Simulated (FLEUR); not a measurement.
## InAs: 7 runs along one coordinate

System: InAs (2 atoms in the cell).
Method: Kohn-Sham DFT of a periodic cell, PBE, all-electron, no spin polarisation (FLEUR MaX-R8.1 (later development tree)).

The 7 runs differ only in the geometry, by an even scaling of the cell at fixed fractional positions. The structure derives from an entry of the Crystallography Open Database.

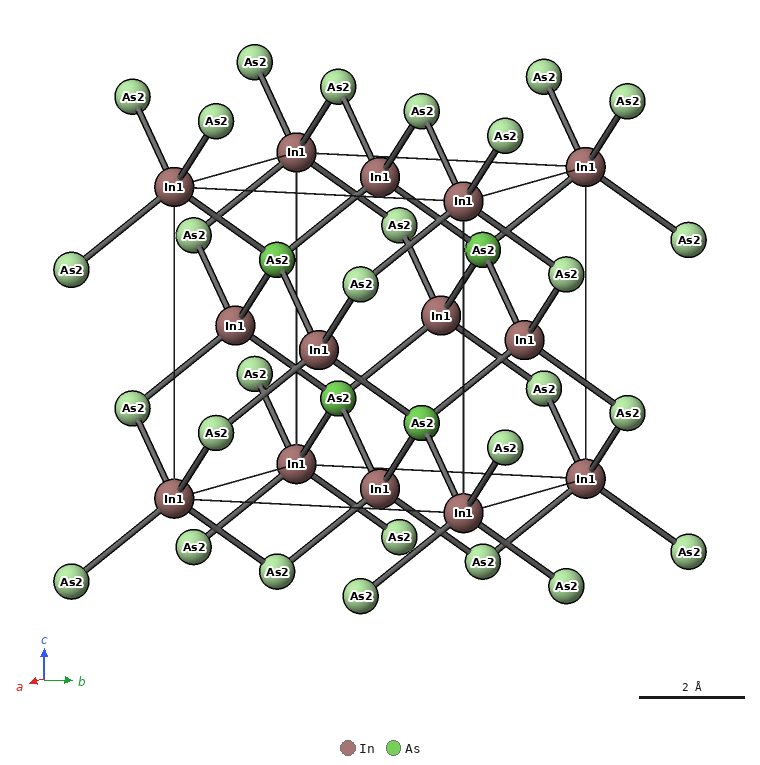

Figure 1. The structure of run 4 (ball-and-stick view of the cell 4 times as large as that of the calculation, set on its symmetry axes, seen slightly off an axis; neighbours outside the cell are drawn fainter; atoms are numbered from 1 in the order of the input).

**Input of run 4**
```
<?xml version="1.0" encoding="UTF-8" standalone="no"?>
<fleurInput fleurInputVersion="0.39">
   <comment>
      InAs                                                                                                
   </comment>
   <calculationSetup>
      <cutoffs Kmax="3.86" Gmax="12.0" GmaxXC="12.0" numbands="0"/>
      <scfLoop itmax="60" minDistance="0.00001" maxIterBroyd="15" imix="Anderson" alpha="0.05" precondParam="0.0" spinf="2.0" sdNocoIR="T"/>
      <coreElectrons ctail="T" frcor="F" kcrel="0" coretail_lmax="0"/>
      <xcFunctional name="pbe" relativisticCorrections="F"/>
      <magnetism jspins="1"/>
      <soc l_soc="F" theta="0.0" phi="0.0" spav="F"/>
      <expertModes spex="0" secvar="F"/>
      <geometryOptimization l_f="T" forcealpha="1.0" forcemix="BFGS" epsdisp="0.0005" epsforce="0.0002"/>
      <ldaU l_linMix="F" mixParam="0.05" spinf="1.0"/>
   </calculationSetup>
   <cell>
      <bzIntegration valenceElectrons="42.0" mode="hist" fermiSmearingEnergy="0.00183747">
         <kPointListSelection listName="default-1"/>
         <!-- k-points included here -->
         <xi:include xmlns:xi="http://www.w3.org/2001/XInclude" href="kpts.xml"> </xi:include>
      </bzIntegration>
      <!-- symmetry operations included here -->
      <xi:include xmlns:xi="http://www.w3.org/2001/XInclude" href="sym.xml"> </xi:include>
      <bulkLattice scale="1.0">
         <bravaisMatrix>
            <row-1>    0.0000000000000000     5.7031934440427996     5.7031934440427996</row-1>
            <row-2>    5.7031934440427996     0.0000000000000000     5.7031934440427996</row-2>
            <row-3>    5.7031934440427996     5.7031934440427996     0.0000000000000000</row-3>
         </bravaisMatrix>
      </bulkLattice>
   </cell>
   <atomSpecies>
      <species name="Indium (In)" element="In" atomicNumber="49">
         <mtSphere radius="2.28" gridPoints="777" logIncrement="0.017"/>
         <atomicCutoffs lmax="9" lnonsphr="7"/>
         <electronConfig flipSpins="F">
            <coreConfig>(1s1/2) (2s1/2) (2p1/2) (2p3/2) (3s1/2) (3p1/2) (3p3/2) (3d3/2) (3d5/2)</coreConfig>
            <valenceConfig>(4s1/2) (4p1/2) (4p3/2) (5s1/2) (4d3/2) (4d5/2) (5p1/2) (5p3/2)</valenceConfig>
            <stateOccupation state="(5p1/2)" spinUp="0.166667" spinDown="0.166667"/>
            <stateOccupation state="(5p3/2)" spinUp="0.333333" spinDown="0.333333"/>
         </electronConfig>
         <energyParameters s="5" p="5" d="4" f="4"/>
         <lo type="SCLO" l="0" n="4" eDeriv="0"/>
         <lo type="SCLO" l="1" n="4" eDeriv="0"/>
         <lo type="SCLO" l="1" n="4" eDeriv="1"/>
         <lo type="SCLO" l="2" n="4" eDeriv="2"/>
         <lo type="SCLO" l="3" n="4" eDeriv="2"/>
      </species>
      <species name="Arsenic (As)" element="As" atomicNumber="33">
         <mtSphere radius="2.15" gridPoints="735" logIncrement="0.017"/>
         <atomicCutoffs lmax="9" lnonsphr="7"/>
         <electronConfig flipSpins="F">
            <coreConfig>(1s1/2) (2s1/2) (2p1/2) (2p3/2) (3s1/2)</coreConfig>
            <valenceConfig>(3p1/2) (3p3/2) (4s1/2) (3d3/2) (3d5/2) (4p1/2) (4p3/2)</valenceConfig>
            <stateOccupation state="(4p1/2)" spinUp="0.500000" spinDown="0.500000"/>
            <stateOccupation state="(4p3/2)" spinUp="1.000000" spinDown="1.000000"/>
         </electronConfig>
         <energyParameters s="4" p="4" d="3" f="4"/>
         <lo type="SCLO" l="1" n="3" eDeriv="0"/>
         <lo type="SCLO" l="1" n="3" eDeriv="1"/>
         <lo type="HELO" l="2" n="4" eDeriv="0"/>
         <lo type="HELO" l="2" n="4" eDeriv="1"/>
         <lo type="SCLO" l="0" n="4" eDeriv="2"/>
         <lo type="SCLO" l="3" n="4" eDeriv="2"/>
      </species>
   </atomSpecies>
   <atomGroups>
      <atomGroup species="Indium (In)">
         <relPos label="                   1">.0000000000 .0000000000 .0000000000</relPos>
         <force calculate="T" relaxXYZ="TTT"/>
      </atomGroup>
      <atomGroup species="Arsenic (As)">
         <relPos label="                   2">-1.000/4.000 -1.000/4.000 -1.000/4.000</relPos>
         <force calculate="T" relaxXYZ="TTT"/>
      </atomGroup>
   </atomGroups>
   <output dos="F" band="F" slice="F">
      <checks vchk="F" cdinf="F"/>
      <bandDOS minEnergy="-.5*Htr" maxEnergy="0.5*Htr" sigma="0.015" storeEVData="T"/>
      <vacuumDOS vacdos="F" integ="F" star="F" nstars="0" locx1="0.0" locy1="0.0" locx2="0.0" locy2="0.0" nstm="0" tworkf="0.0"/>
      <unfoldingBand unfoldBand="F" supercellX="1" supercellY="1" supercellZ="1"/>
      <plotting iplot="0" polar="F">
         <plot TwoD="T" vec1="  1.0  0.0  0.0" vec2="  0.0  1.0  0.0" vec3="  0.0  0.0  1.0" zero="  0.0  0.0  0.0" file="plot"/>
      </plotting>
      <chargeDensitySlicing numkpt="0" minEigenval="0.0" maxEigenval="0.0" nnne="0" pallst="F"/>
      <specialOutput eonly="F"/>
      <moessbauerParams electricFieldGradient="T" isomerShift="T" coreHyperfine="T" valenceHyperfine="T"/>
      <magneticCircularDichroism mcd="F" energyLo="-10.0" energyUp="0.0"/>
   </output>
  <!-- We include the file relax.xml here to enable relaxations (see documentation) -->
  <xi:include xmlns:xi="http://www.w3.org/2001/XInclude" href="relax.xml"> <xi:fallback/> </xi:include>
</fleurInput>
```

Command:
```bash
inpgen -f crystal.txt -profile fastHighL; fleur_MPI
```

Run 5 has the same physical settings and fractional positions; its lattice vectors (Å) are:
```
   0.000000    3.037987    3.037987
   3.037987    0.000000    3.037987
   3.037987    3.037987    0.000000
```

**Results, with one run withheld**

```tsv
run	volume per atom (Å³)	free energy per atom, from the lowest run given (meV)	gap on the mesh (eV)
1	25.840	91.70	0.15
2	26.389	63.91	0.00
3	26.939	41.21	0.00
4	27.489	24.47	0.00
5	28.039	?	?
6	28.588	4.01	0.00
7	29.138	0.00	0.00
```

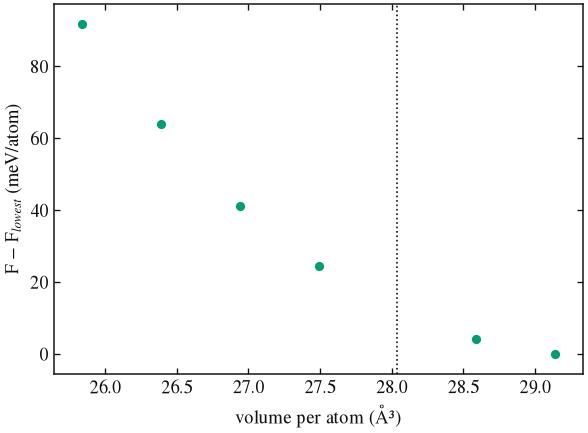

Figure 2. Free energy per atom of the runs given; the dotted line marks run 5.

What should run 5 give?

A cubic polynomial in V^(−2/3) (the Birch–Murnaghan form), fitted to the 6 runs given, misses them by at most 0.23 meV per atom. With x = V^(−2/3) − 0.11014 Å⁻², it reads F = 27.971 + 10695 x + 9.942e+05 x² − 8.4553e+05 x³ (meV per atom). At run 5 it gives 12.01 meV per atom, and the run itself gives 12.32. The fit has no minimum inside this range. The gap on the mesh lies between 0.00 eV (run 2) and 0.15 eV (run 1); run 5 has 0.00 eV. These are gaps of this functional on this mesh, which can miss the band edges; they aren't the measured gap.

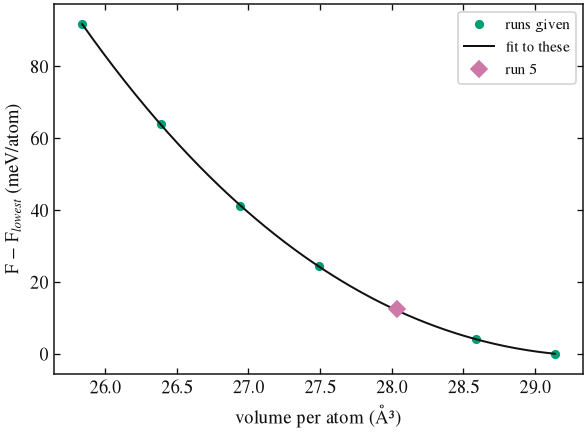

Figure 3. The fit and the withheld run.

**Output (run 5)**
```
Welcome to FLEUR        (www.flapw.de)
      MaX-Release 8.1          (www.max-centre.eu)

 ========== k-point set info ==========
 Selected k-point list: default-1
 k-point list type: mesh
 8 x 8 x 8
 Number of k points: 29

 ------------Calculation Setup---------------------------
 Number of MPI-tasks      :            1
 Number of PE/node        :            1
 Number of OMP-threads    :            1
 Most efficient MPI parallelization for:
           1          29
 Additional eigenvalue parallelization possible
 Number of basis functions:          464
 Approximate size of matrices (H+S) per k-point:         0.006 GB
 --------------------------------------------------------

 Iteration:     1   Distance:       6.07454770 me/bohr^3

 Iteration:     2   Distance:       5.61806418 me/bohr^3

 Iteration:     3   Distance:       2.90643970 me/bohr^3

 Iteration:     4   Distance:       1.00712041 me/bohr^3

 Iteration:     5   Distance:       0.90462736 me/bohr^3

 Iteration:     6   Distance:       0.11806168 me/bohr^3

 Iteration:     7   Distance:       0.06021568 me/bohr^3

 Iteration:     8   Distance:       0.04053351 me/bohr^3

 Iteration:     9   Distance:       0.00589525 me/bohr^3

 Iteration:    10   Distance:       0.00511971 me/bohr^3

 Iteration:    11   Distance:       0.00118929 me/bohr^3

 Iteration:    12   Distance:       0.00016369 me/bohr^3

 Iteration:    13   Distance:       0.00012908 me/bohr^3

 Iteration:    14   Distance:       0.00001423 me/bohr^3

 Iteration:    15   Distance:       0.00000561 me/bohr^3

 ********************************************************************
 Run finished successfully
 Stop message:
   all done
 ********************************************************************
```

Wall-clock times with 2 atoms in the input: PBE equation of state (6 runs), 50 to 59 s each; PBE single point, 82 s. They ran on one thread of Arm Neoverse V1. The times give a sense of scale, and aren't a controlled comparison. The hosts were shared with other jobs, which can slow a run.
